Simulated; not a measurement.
Nudged elastic band, with input and output: Al4Ga4P8H (charge +1) (part 2 of 2)

Al4Ga4P8H (defect cell, 17 atoms in the cell, total charge +1); DFT PBE, scalar-relativistic, plane waves, PAW, no spin polarisation; cutoff 420 eV, 3×3×3 k-mesh, Gaussian smearing of 0.02 eV. The structure derives from a Materials Project entry. It belongs to a series of runs on one base structure; here: climbing-image band for the jump of H by 0.69 A.

Geometry of the input (Å; fractional positions):
```
3.8961  -3.8961  5.5020
-3.8961  -3.8961  -5.5020
3.8961  3.8961  -5.5020
Al 0.4992  0.9931  0.0062
Al -0.0064  1.0000  0.4945
Al 0.0025  0.4894  0.0030
Al 0.5017  0.5103  0.4946
Ga 0.5008  -0.0000  0.4937
Ga 0.0513  0.0785  0.0252
Ga 0.0009  0.5015  0.5016
Ga 0.4885  0.4901  0.0034
P  0.7526  0.1288  0.3755
P  0.2483  0.1169  0.8692
P  0.2479  0.6272  0.3745
P  0.7179  0.5742  0.8634
P  0.7373  0.1178  0.8694
P  0.2609  0.1359  0.3868
P  0.2466  0.6207  0.8752
P  0.7534  0.6279  0.3755
H  -0.1090  0.7923  -0.0098
```

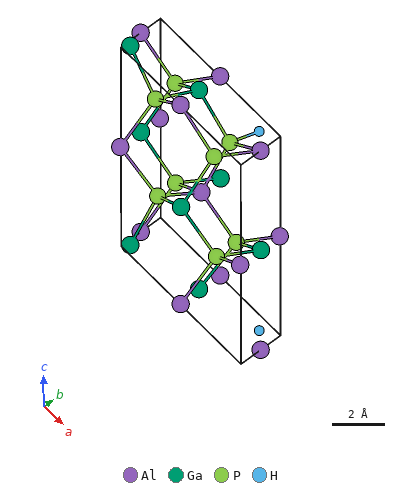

The input geometry (ball-and-stick view of the cell of the calculation, seen slightly off an axis). An atom can appear more than once, as a periodic image.

### Output, continued
```
--- Forces (eV/Å), atoms counted from 1 ---
  atom   1  Al     0.00033154     0.00097242     0.00155330
  atom   2  Al    -0.00033160     0.00097247     0.00155322
  atom   3  Al     0.00221099    -0.00392883    -0.00313705
  atom   4  Al    -0.00221100    -0.00392888    -0.00313707
  atom   5  Ga     0.00000007     0.00099304     0.00139318
  atom   6  Ga    -0.00000001     0.00156064     0.01724162
  atom   7  Ga     0.00000008    -0.00330946    -0.00420434
  atom   8  Ga    -0.00000001     0.00336744     0.00422214
  atom   9  P      0.00000004    -0.00059339    -0.00054483
  atom  10  P     -0.00000006     0.00651539    -0.00015583
  atom  11  P      0.00000003     0.00054396    -0.00004137
  atom  12  P     -0.00000001     0.00927141     0.01763677
  atom  13  P     -0.00352761    -0.00075671    -0.00307099
  atom  14  P      0.00352759    -0.00075680    -0.00307101
  atom  15  P     -0.00037607    -0.00098596     0.00161611
  atom  16  P      0.00037600    -0.00098590     0.00161601
  atom  17  H     -0.00000001    -0.00892391    -0.02944746
  max |Σ_I F_I| component: 2.69e-5 eV/Å
--- Band table (eV; the first three rows and the last of 14) ---
  k-point 0: bands = ["-9.0120", "-8.8861", "-8.8742", "-8.8192", "-8.8163", "-8.4877", "-8.4581", "-8.4516", "-8.4434", "-8.4369", "-8.4359", "-8.3710", "-8.3668", "-8.3507", "-8.3416", "-8.3397", "-8.3394", "-8.3265", "-8.2593", "-8.2572", "-6.2353", "-4.8879", "-4.4174", "-4.2856", "-4.1309", "-3.7029", "-3.4989", "-3.4906", "-1.1624", "-0.5526", "-0.5236", "-0.1796", "-0.0534", "0.1946", "0.3748", "2.4162", "3.3032", "3.3169", "3.5403", "3.5580", "3.5794", "4.3229", "4.5983", "4.6325", "4.7695", "4.8081", "4.9046", "4.9623", "5.0222", "5.5976", "5.6593", "5.7032", "6.6600", "6.8052", "7.4724", "7.5425", "7.6381", "7.6979", "7.7848", "8.3886", "8.4169", "8.5073", "8.6412", "9.5432", "10.0626", "10.0685", "10.2165", "10.3448", "10.3939"]
  k-point 1: bands = ["-9.0118", "-8.8862", "-8.8739", "-8.8190", "-8.8160", "-8.4870", "-8.4563", "-8.4512", "-8.4428", "-8.4374", "-8.4353", "-8.3707", "-8.3653", "-8.3514", "-8.3426", "-8.3416", "-8.3397", "-8.3294", "-8.2598", "-8.2575", "-5.9614", "-5.1284", "-4.5310", "-4.2635", "-4.1091", "-3.8406", "-3.8042", "-3.7298", "-0.7097", "-0.1529", "-0.0490", "0.2109", "0.2975", "0.6888", "1.1381", "2.1435", "2.8116", "2.8302", "3.1785", "3.4479", "3.5323", "3.6101", "3.6687", "3.6965", "3.8378", "4.1455", "4.3559", "4.5291", "4.8953", "4.9480", "5.3684", "5.4170", "7.3412", "7.6778", "8.0330", "8.1465", "8.3589", "8.6674", "8.8534", "9.1390", "9.2982", "9.5109", "9.7578", "10.0866", "10.5216", "10.5594", "10.6183", "10.6547", "10.7595"]
  k-point 2: bands = ["-9.0119", "-8.8857", "-8.8741", "-8.8191", "-8.8164", "-8.4890", "-8.4591", "-8.4509", "-8.4402", "-8.4362", "-8.4340", "-8.3710", "-8.3672", "-8.3503", "-8.3424", "-8.3396", "-8.3391", "-8.3319", "-8.2599", "-8.2576", "-5.9354", "-5.1576", "-4.6404", "-4.1825", "-4.0290", "-3.9562", "-3.7662", "-3.6914", "-0.6440", "-0.1725", "0.0701", "0.2043", "0.5215", "0.5861", "0.7358", "1.7981", "2.9179", "2.9736", "3.2120", "3.5072", "3.5521", "3.6481", "3.6939", "3.7045", "3.8093", "4.3431", "4.3607", "4.4650", "4.9976", "5.0018", "5.4064", "5.4360", "7.1505", "7.8637", "8.0090", "8.1996", "8.2760", "8.5317", "8.7132", "8.9525", "9.1702", "9.6076", "9.8579", "9.9845", "10.4894", "10.5421", "10.5703", "10.6094", "10.7729"]
  k-point 13: bands = ["-9.0120", "-8.8864", "-8.8740", "-8.8190", "-8.8167", "-8.4877", "-8.4587", "-8.4506", "-8.4435", "-8.4376", "-8.4361", "-8.3709", "-8.3668", "-8.3500", "-8.3415", "-8.3396", "-8.3393", "-8.3275", "-8.2595", "-8.2571", "-5.8671", "-5.0164", "-4.5592", "-4.4177", "-4.3582", "-4.2311", "-3.6072", "-3.4497", "-0.7605", "0.0003", "0.1276", "0.5743", "0.6533", "0.9390", "1.1157", "1.8731", "2.6620", "2.7845", "3.0490", "3.0620", "3.2383", "3.3409", "3.4939", "3.7283", "3.8328", "3.8653", "4.5590", "4.5841", "4.6866", "4.9042", "4.9213", "5.0085", "7.5709", "8.1626", "8.4401", "8.8885", "8.9180", "9.1387", "9.2574", "9.2781", "9.3656", "9.5540", "9.8350", "10.1588", "10.3995", "10.6204", "10.8286", "10.9164", "11.1243"]
this run last wrote the band of iteration 3 to [file]
--- NEB band (7 images, 3 band iterations, 119 SCF iterations) ---
  forward barrier  = 0.003085 eV
  backward barrier = 0.003085 eV
  lagrangian_above_aufbau_ev (what the smearing adds, to first order; not taken off the barriers): saddle image -0.000000 eV, end points -0.000000 and -0.000000 eV
  climbing image's point = of an order that was not read
  energies are F+E_penalty+E_count in eV, relative to image 0
  image     s (Å)  Δ vs image 0  max|band force component| (eV/Å)
      0    0.0000      0.000000                                 —
      1    0.1224      0.000837                          1.477e-2
      2    0.2448      0.002374                          2.506e-2
  *   3    0.3673      0.003085                          2.945e-2
      4    0.4898      0.002374                          2.506e-2
      5    0.6123      0.000837                          1.477e-2
      6    0.7347     -0.000000                                 —
  climbing-image geometry (image 3):
  cell:  # Å, volume = 334.0683 Å³
    - [3.896075143, -3.896075143, 5.5019999376]
    - [-3.896075143, -3.896075143, -5.5019999376]
    - [3.896075143, 3.896075143, -5.5019999376]
  atoms:
    - { symbol: Al, position: [0.5026376739923523, 0.9963118745296358, 0.006202958597528563] }
    - { symbol: Al, position: [-0.009891084765273422, 0.9963118730261735, 0.4936742022138802] }
    - { symbol: Al, position: [0.00928999686968593, 0.5000067295352856, 0.0060677457598051765] }
    - { symbol: Al, position: [0.4939389789876575, 0.5000067214288171, 0.4907167331275687] }
    - { symbol: Ga, position: [0.503939242518618, 0.00027415067552610155, 0.49633491003171243] }
    - { symbol: Ga, position: [0.05495795110977101, 0.08225477938398439, 0.027296830648433478] }
    - { symbol: Ga, position: [0.00039929103372011207, 0.5013767597444443, 0.5009774673791835] }
    - { symbol: Ga, position: [0.4868465879027832, 0.4890121352081754, 0.002165549850622521] }
    - { symbol: P, position: [0.7531188159915727, 0.12877093764693942, 0.37565212167786544] }
    - { symbol: P, position: [0.24754484908956803, 0.1158762924750123, 0.8683314458626177] }
    - { symbol: P, position: [0.2505138237529674, 0.6276247893575141, 0.37711096793778665] }
    - { symbol: P, position: [0.7122245196478261, 0.5710267765790551, 0.8588022594824931] }
    - { symbol: P, position: [0.7435750433977579, 0.1271780953456098, 0.8721428793373364] }
    - { symbol: P, position: [0.25503521080300495, 0.127178087586532, 0.3836030510437305] }
    - { symbol: P, position: [0.24952295804331287, 0.6240018774427035, 0.8747863531610309] }
    - { symbol: P, position: [0.749215523407057, 0.6240018756703305, 0.37447892158258733] }
    - { symbol: H, position: [-0.1544528334823818, 0.7931233049642604, -0.05242388549418353] }
```

### The last band as extended XYZ (Å, eV, eV/Å)
```
17
Lattice="3.8961 -3.8961 5.5020 -3.8961 -3.8961 -5.5020 3.8961 3.8961 -5.5020" Properties=species:S:1:pos:R:3:forces:R:3 image=0 energy=-23357.15728
Al   -1.9000   -5.7900   -2.7510    0.0000  -0.0017  -0.0006
Al   -1.9944   -1.9445   -8.2584    0.0031   0.0014  -0.0013
Al   -1.8853   -1.9049   -2.6955    0.0059  -0.0067   0.0015
Al    1.8934   -2.0156   -2.7687   -0.0017  -0.0035   0.0027
Ga    3.8748   -0.0274    0.0391    0.0004  -0.0016   0.0000
Ga   -0.0076   -0.4073   -0.2883   -0.0017  -0.0036  -0.0017
Ga    0.0039   -0.0034   -5.5136   -0.0007  -0.0005   0.0017
Ga    0.0069   -3.7995   -0.0271    0.0001   0.0058  -0.0096
P     3.8933   -1.9708    1.3663   -0.0003   0.0006  -0.0027
P     3.8986    1.9636   -4.0589    0.0014   0.0029   0.0058
P    -0.0184   -1.9503   -4.1471   -0.0001   0.0001  -0.0017
P     3.9236   -1.6702   -3.9603   -0.0005  -0.0006   0.0017
P     5.8009    0.0561   -1.3750   -0.0049  -0.0004   0.0020
P     1.9941   -0.0388   -1.4405   -0.0002  -0.0019  -0.0001
P     1.9522    0.0307   -6.8735    0.0005   0.0040   0.0014
P     1.9520   -3.9187   -1.3753   -0.0023   0.0019   0.0022
H    -3.5495   -2.7004   -4.9052    0.0009   0.0036  -0.0012
17
Lattice="3.8961 -3.8961 5.5020 -3.8961 -3.8961 -5.5020 3.8961 3.8961 -5.5020" Properties=species:S:1:pos:R:3:forces:R:3 image=1 energy=-23357.15645
Al   -1.8986   -5.7996   -2.7496   -0.0002   0.0010   0.0015
Al   -1.9950   -1.9359   -8.2550   -0.0003   0.0001   0.0007
Al   -1.8861   -1.9246   -2.7089    0.0005  -0.0008  -0.0008
Al    1.8912   -1.9976   -2.7572   -0.0028  -0.0045  -0.0028
Ga    3.8813   -0.0298    0.0395   -0.0013   0.0008   0.0006
Ga   -0.0065   -0.4189   -0.2946   -0.0033   0.0023   0.0115
Ga    0.0028   -0.0033   -5.5127   -0.0005  -0.0022  -0.0023
Ga    0.0045   -3.7952   -0.0251   -0.0010   0.0030   0.0026
P     3.8949   -1.9717    1.3677   -0.0009  -0.0008  -0.0003
P     3.8983    1.9663   -4.0548   -0.0005   0.0036  -0.0004
P    -0.0124   -1.9518   -4.1489   -0.0014   0.0005   0.0005
P     3.9136   -1.6608   -3.9540   -0.0010   0.0010   0.0060
P     5.7996    0.0373   -1.3857   -0.0022   0.0011  -0.0010
P     1.9927   -0.0249   -1.4291    0.0033  -0.0018  -0.0036
P     1.9515    0.0219   -6.8729   -0.0005   0.0004   0.0010
P     1.9500   -3.9088   -1.3729   -0.0003  -0.0013   0.0009
H    -3.6629   -2.6940   -4.9186    0.0121  -0.0023  -0.0142
17
Lattice="3.8961 -3.8961 5.5020 -3.8961 -3.8961 -5.5020 3.8961 3.8961 -5.5020" Properties=species:S:1:pos:R:3:forces:R:3 image=2 energy=-23357.15491
Al   -1.8986   -5.8079   -2.7497    0.0001   0.0014   0.0017
Al   -1.9960   -1.9278   -8.2533   -0.0006   0.0007   0.0012
Al   -1.8871   -1.9427   -2.7212    0.0011  -0.0022  -0.0020
Al    1.8894   -1.9790   -2.7454   -0.0029  -0.0050  -0.0036
Ga    3.8887   -0.0305    0.0400   -0.0009   0.0010   0.0014
Ga   -0.0035   -0.4259   -0.2988   -0.0028   0.0020   0.0161
Ga    0.0015   -0.0030   -5.5127   -0.0003  -0.0033  -0.0038
Ga    0.0022   -3.7939   -0.0240   -0.0007   0.0033   0.0039
P     3.8957   -1.9720    1.3682   -0.0007  -0.0011  -0.0006
P     3.8972    1.9670   -4.0534   -0.0003   0.0058  -0.0003
P    -0.0063   -1.9520   -4.1497   -0.0011   0.0007   0.0004
P     3.9046   -1.6555   -3.9496   -0.0016   0.0063   0.0137
P     5.7995    0.0210   -1.3964   -0.0032   0.0005  -0.0019
P     1.9926   -0.0100   -1.4181    0.0040  -0.0017  -0.0040
P     1.9505    0.0134   -6.8731   -0.0006   0.0000   0.0015
P     1.9483   -3.8998   -1.3719   -0.0001  -0.0014   0.0014
H    -3.7791   -2.6926   -4.9239    0.0107  -0.0068  -0.0250
17
Lattice="3.8961 -3.8961 5.5020 -3.8961 -3.8961 -5.5020 3.8961 3.8961 -5.5020" Properties=species:S:1:pos:R:3:forces:R:3 image=3 energy=-23357.15420
Al   -1.8992   -5.8159   -2.7503    0.0003   0.0010   0.0016
Al   -1.9969   -1.9198   -8.2523   -0.0003   0.0010   0.0016
Al   -1.8882   -1.9606   -2.7333    0.0022  -0.0039  -0.0031
Al    1.8882   -1.9606   -2.7333   -0.0022  -0.0039  -0.0031
Ga    3.8961   -0.0307    0.0403    0.0000   0.0010   0.0014
Ga    0.0000   -0.4282   -0.3004    0.0000   0.0016   0.0172
Ga    0.0000   -0.0031   -5.5128    0.0000  -0.0033  -0.0042
Ga    0.0000   -3.7936   -0.0238    0.0000   0.0034   0.0042
P     3.8961   -1.9723    1.3683    0.0000  -0.0006  -0.0005
P     3.8961    1.9672   -4.0531    0.0000   0.0065  -0.0002
P     0.0000   -1.9520   -4.1497    0.0000   0.0005   0.0000
P     3.8961   -1.6537   -3.9483    0.0000   0.0093   0.0176
P     5.7995    0.0054   -1.4071   -0.0035  -0.0008  -0.0031
P     1.9927    0.0054   -1.4071    0.0035  -0.0008  -0.0031
P     1.9492    0.0049   -6.8735   -0.0004  -0.0010   0.0016
P     1.9468   -3.8912   -1.3715    0.0004  -0.0010   0.0016
H    -3.8961   -2.6926   -4.9251    0.0000  -0.0089  -0.0294
17
Lattice="3.8961 -3.8961 5.5020 -3.8961 -3.8961 -5.5020 3.8961 3.8961 -5.5020" Properties=species:S:1:pos:R:3:forces:R:3 image=4 energy=-23357.15491
Al   -1.9001   -5.8238   -2.7513    0.0006   0.0007   0.0012
Al   -1.9975   -1.9118   -8.2517   -0.0001   0.0014   0.0017
Al   -1.8894   -1.9790   -2.7454    0.0029  -0.0050  -0.0036
Al    1.8871   -1.9427   -2.7212   -0.0011  -0.0022  -0.0020
Ga    3.9035   -0.0305    0.0400    0.0009   0.0010   0.0014
Ga    0.0035   -0.4259   -0.2988    0.0028   0.0020   0.0161
Ga   -0.0015   -0.0030   -5.5127    0.0003  -0.0033  -0.0038
Ga   -0.0022   -3.7939   -0.0240    0.0007   0.0033   0.0039
P     3.8965   -1.9720    1.3682    0.0007  -0.0011  -0.0006
P     3.8949    1.9670   -4.0534    0.0003   0.0058  -0.0003
P     0.0063   -1.9520   -4.1497    0.0011   0.0007   0.0004
P     3.8876   -1.6555   -3.9496    0.0016   0.0063   0.0137
P     5.7996   -0.0100   -1.4181   -0.0040  -0.0017  -0.0040
P     1.9926    0.0210   -1.3964    0.0032   0.0005  -0.0019
P     1.9478   -0.0037   -6.8739    0.0001  -0.0014   0.0014
P     1.9455   -3.8827   -1.3711    0.0006   0.0000   0.0015
H    -4.0131   -2.6926   -4.9239   -0.0107  -0.0068  -0.0250
17
Lattice="3.8961 -3.8961 5.5020 -3.8961 -3.8961 -5.5020 3.8961 3.8961 -5.5020" Properties=species:S:1:pos:R:3:forces:R:3 image=5 energy=-23357.15645
Al   -1.9011   -5.8319   -2.7530    0.0003   0.0001   0.0007
Al   -1.9975   -1.9035   -8.2516    0.0002   0.0010   0.0015
Al   -1.8912   -1.9976   -2.7572    0.0028  -0.0045  -0.0028
Al    1.8861   -1.9246   -2.7089   -0.0005  -0.0008  -0.0008
Ga    3.9109   -0.0298    0.0395    0.0013   0.0008   0.0006
Ga    0.0065   -0.4189   -0.2946    0.0033   0.0023   0.0115
Ga   -0.0028   -0.0033   -5.5127    0.0005  -0.0022  -0.0023
Ga   -0.0045   -3.7952   -0.0251    0.0010   0.0030   0.0026
P     3.8972   -1.9717    1.3677    0.0009  -0.0008  -0.0003
P     3.8939    1.9663   -4.0548    0.0005   0.0036  -0.0004
P     0.0124   -1.9518   -4.1489    0.0014   0.0005   0.0005
P     3.8785   -1.6608   -3.9540    0.0010   0.0010   0.0060
P     5.7994   -0.0249   -1.4291   -0.0033  -0.0018  -0.0036
P     1.9926    0.0373   -1.3857    0.0022   0.0011  -0.0010
P     1.9461   -0.0127   -6.8749    0.0003  -0.0013   0.0009
P     1.9446   -3.8742   -1.3709    0.0005   0.0004   0.0010
H    -4.1293   -2.6940   -4.9186   -0.0121  -0.0023  -0.0142
17
Lattice="3.8961 -3.8961 5.5020 -3.8961 -3.8961 -5.5020 3.8961 3.8961 -5.5020" Properties=species:S:1:pos:R:3:forces:R:3 image=6 energy=-23357.15728
Al   -1.9017   -5.8406   -2.7564   -0.0031   0.0014  -0.0013
Al   -1.9961   -1.8939   -8.2530    0.0000  -0.0017  -0.0006
Al   -1.8934   -2.0156   -2.7687    0.0017  -0.0035   0.0027
Al    1.8853   -1.9049   -2.6955   -0.0059  -0.0067   0.0015
Ga    3.9174   -0.0274    0.0391   -0.0004  -0.0016   0.0000
Ga    0.0076   -0.4073   -0.2883    0.0017  -0.0036  -0.0017
Ga   -0.0039   -0.0034   -5.5136    0.0007  -0.0005   0.0017
Ga   -0.0069   -3.7995   -0.0271   -0.0001   0.0058  -0.0096
P     3.8989   -1.9708    1.3663    0.0003   0.0006  -0.0027
P     3.8936    1.9636   -4.0589   -0.0014   0.0029   0.0058
P     0.0184   -1.9503   -4.1471    0.0001   0.0001  -0.0017
P     3.8686   -1.6702   -3.9603    0.0005  -0.0006   0.0017
P     5.7980   -0.0388   -1.4405    0.0002  -0.0019  -0.0001
P     1.9912    0.0561   -1.3750    0.0049  -0.0004   0.0020
P     1.9441   -0.0227   -6.8773    0.0023   0.0019   0.0022
P     1.9439   -3.8653   -1.3715   -0.0005   0.0040   0.0014
H    -4.2426   -2.7004   -4.9052   -0.0009   0.0036  -0.0012
```

A run of the PBE path search behind this (17 atoms in its input) needed 2.9 min of wall time on 4 threads of AMD EPYC 7B13 (Zen 3), with a peak memory of 2.2 GiB. Command: `dft run input.yaml --threads 4 --pin off --max-ram 8192MiB --backend cpu --events-out ev --progress --plain --runs-dir out`. The host was shared with other jobs. The program was a development build.
